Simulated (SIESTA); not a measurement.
System: ZnAu, space group Pm-3m (No. 221).

Structure:
```
CELL_PARAMETERS angstrom
3.14700 0.00000 0.00000
0.00000 3.14700 0.00000
0.00000 0.00000 3.14700
ATOMIC_POSITIONS crystal
Au 0.00000 0.00000 0.00000
Zn 0.50000 0.50000 0.50000
```

How it was computed, with SIESTA 5.4.2: DFT in numerical atomic orbitals with pseudopotentials, no spin polarisation; energies at scaled volumes of the given cell, shape and fractions fixed, counted from the fit's minimum, third-order Birch-Murnaghan fit. Level: LDA.

```csv
setting,value
k mesh,8×8×8
occupations,Fermi–Dirac
smearing width,0.05 eV
potentials,"PseudoDojo 0.4 standard, converted to PSML, two zetas on semicore shells"
program settings,"basis DZP, mesh cutoff 800 Ry"
```

Describe the result: the energy against volume. The volume takes the values 14.65, 14.96, 15.27, 15.58, 15.89, 16.21, 16.52 Å³/atom.

A third-order Birch–Murnaghan fit gives V0 = 14.78 Å³/atom, B0 = 170 GPa and B′ = 4.8. The energy rises from 0.61 meV/atom at volume 14.65 Å³/atom to 87.74 meV/atom at 16.52 Å³/atom.

```json
{"volume (Å³/atom)": "14.65", "energy (meV/atom)": "0.61"}
{"volume (Å³/atom)": "14.96", "energy (meV/atom)": "1.15"}
{"volume (Å³/atom)": "15.27", "energy (meV/atom)": "8.30"}
{"volume (Å³/atom)": "15.58", "energy (meV/atom)": "21.13"}
{"volume (Å³/atom)": "15.89", "energy (meV/atom)": "39.00"}
{"volume (Å³/atom)": "16.21", "energy (meV/atom)": "61.37"}
{"volume (Å³/atom)": "16.52", "energy (meV/atom)": "87.74"}
```

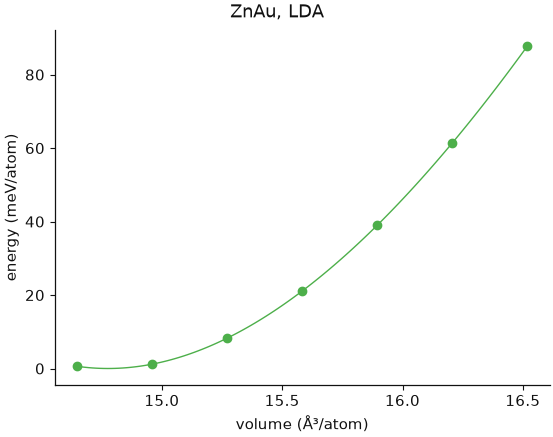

Caveats: mulliken charges mean little with such far-reaching orbitals; short basis over semicore shells; spin-orbit coupling left out, heavy elements; valence orbitals made in semicore potential.

The LDA equation of state behind this (2 atoms in its input) took 3.8 min on one thread of Arm Neoverse V1. The host was shared with other jobs.
